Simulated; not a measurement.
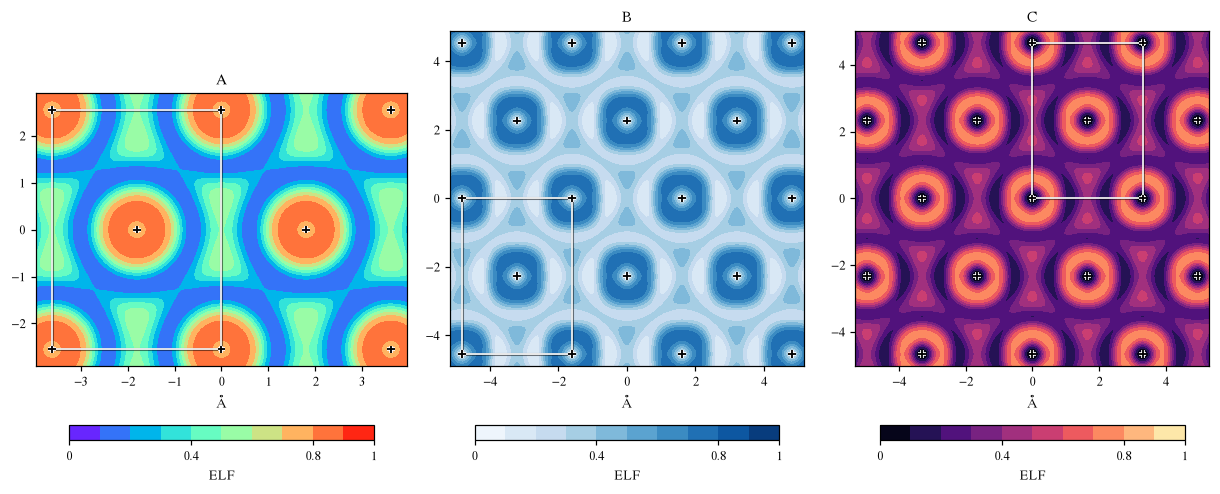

The electron localisation function of 3 systems, each on a plane through atoms (crosses mark nuclei in the plane).

Level of theory: Kohn-Sham DFT of a periodic cell, r2SCAN, built-in PAW.

System 1: Ta, the (101) plane of the conventional cell. Space group Im-3m.

```
Ta
1.0
     3.30256    0.00000    0.00000
     0.00000    3.30256    0.00000
     0.00000    0.00000    3.30256
Ta
2
Cartesian
  0.0000 0.0000 0.0000
  1.6513 1.6513 1.6513
```

System 2: Hf, the (110) plane of the conventional cell. Space group Im-3m; computed pressure about −5 GPa in this cell.

```cif
data_structure
_symmetry_space_group_name_H-M 'P 1'
_symmetry_Int_Tables_number 1
_cell_length_a 3.6100
_cell_length_b 3.6100
_cell_length_c 3.6100
_cell_angle_alpha 90.000
_cell_angle_beta 90.000
_cell_angle_gamma 90.000
_cell_volume 47.05
loop_
_atom_site_label
_atom_site_type_symbol
_atom_site_fract_x
_atom_site_fract_y
_atom_site_fract_z
_atom_site_occupancy
Hf1 Hf 0.00000 0.00000 0.00000 1
Hf2 Hf 0.50000 0.50000 0.50000 1
```

System 3: Mo, the (101) plane of the conventional cell. Space group Im-3m; a cell that goes back to a database of computed crystals (as listed there, or changed since), not necessarily the ambient phase; computed pressure about −14 GPa in this cell.

```yaml
crystal:
  lattice:
    - [3.20930, 0.00000, 0.00000]
    - [0.00000, 3.20930, 0.00000]
    - [0.00000, 0.00000, 3.20930]
  atoms:
    - { symbol: Mo, position: [0.00000, 0.00000, 0.00000] }
    - { symbol: Mo, position: [0.50000, 0.50000, 0.50000] }
```

**Which map belongs to which system?**

Panel A is system 2, Hf: the plane holds Hf. Hf–Hf (3.13 Å): the ELF is about 0.20 at the midpoint: no shared electron pair shows on this line. Panel B is system 3, Mo: the plane holds Mo. Mo–Mo (2.78 Å): the ELF is about 0.30 at the midpoint (no localised pair shows between them). Panel C is system 1, Ta: the plane holds Ta. Ta–Ta (2.86 Å): the ELF is about 0.30 at the midpoint: no localised pair shows between them.

Run times: 3 timed runs behind this (r2SCAN single point) took 2 to 13 s of wall time each, on 1 to 2 threads of Intel Xeon at 2.3 GHz or Intel Xeon at 2.5 GHz (Skylake/Cascade Lake). Launch command of the longest: `dft run input.yaml --threads 2 --pin off --max-ram 5632MiB --backend cpu --events-out ev --progress --plain --runs-dir out`. The hosts were shared with other jobs. The program was a development build.
